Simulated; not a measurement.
```xyz
15
Lattice="3.1683 3.1683 -4.4631 -3.1683 3.1683 4.4631 3.1683 -3.1683 4.4631" Properties=species:S:1:pos:R:3 pbc="T T T"
In    1.5841   -1.5841    2.3148
Al    1.5841    1.5841   -2.2004
Al   -1.5841    1.5841    2.2609
Ga    0.0094    3.2117    0.0009
Ga   -0.0094    3.1248    4.4641
Ga    0.0094    6.2931    0.0009
Ga   -0.0094    0.0434    4.4641
N     1.5842    0.1939    3.4154
N    -1.5841    3.1582    3.3112
N     1.5841    2.9744    3.4155
N     1.5841    3.1783   -1.1519
N    -0.1995    1.5841    0.9972
N     0.1104    1.5841    5.5919
N    -0.1103    4.7524    1.1287
N     3.3677    1.5842    0.9972
```

The SCF solution may not be the lowest one; the program warned that a starting moment wasn't kept; spin-polarised.

Method: DFT PBE, scalar-relativistic, plane waves, PAW.

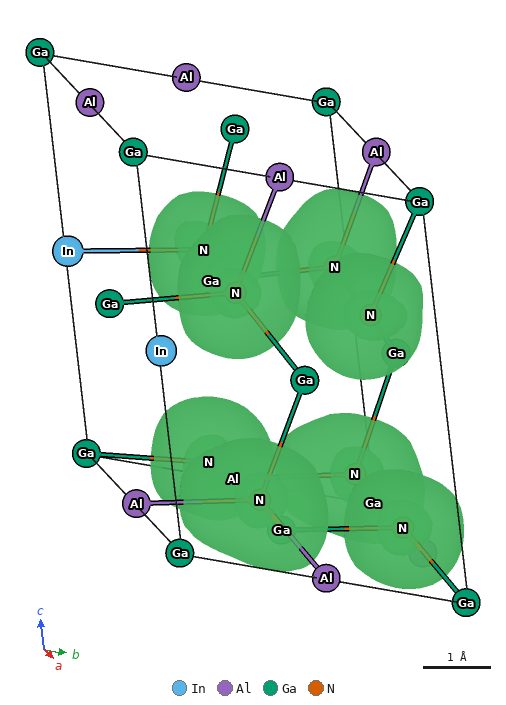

Al₂InGa₄N₈ (cell with a defect). Isosurface of the electron localisation function at 0.65 (green), seen slightly off an axis. Core shells and regions of very low density are left out. Sticks mark near contacts.

Core electrons are frozen (PAW), and the valence fields are smoothed inside the atomic spheres.

Q: Describe the localisation domains.

A: At this value the surface marks out six regions on N in which the atom's valence shell and bonds are merged and two regions wrapped around N (the valence shell of each), counted in one cell of 15 atoms. Regions shared between cells count once. Profiles from the grid: Al–N (1.86 Å): the ELF peaks at about 0.90 between the atoms. Ga–N (1.91 Å): the ELF peaks at about 0.85 in the valence shell of N, 0.6 Å from its nucleus, and is about 0.45 at the midpoint.

Q: How are the moments arranged in this solution?

A: Parallel moments (a ferromagnetic arrangement) in this solution; site moments N: +0.4 μB (×2) in one cell of 15 atoms.

A run of the PBE relaxation behind this (15 atoms in its input) took 27 s of wall time on 4 threads of AMD EPYC 9R45 (Zen 5), with a peak memory of 1 GiB. The command was `dft run input.yaml --threads 4 --pin off --max-ram 10240MiB --backend cpu --events-out ev --progress --plain --runs-dir out`. The host was shared with other jobs. The program was a development build.
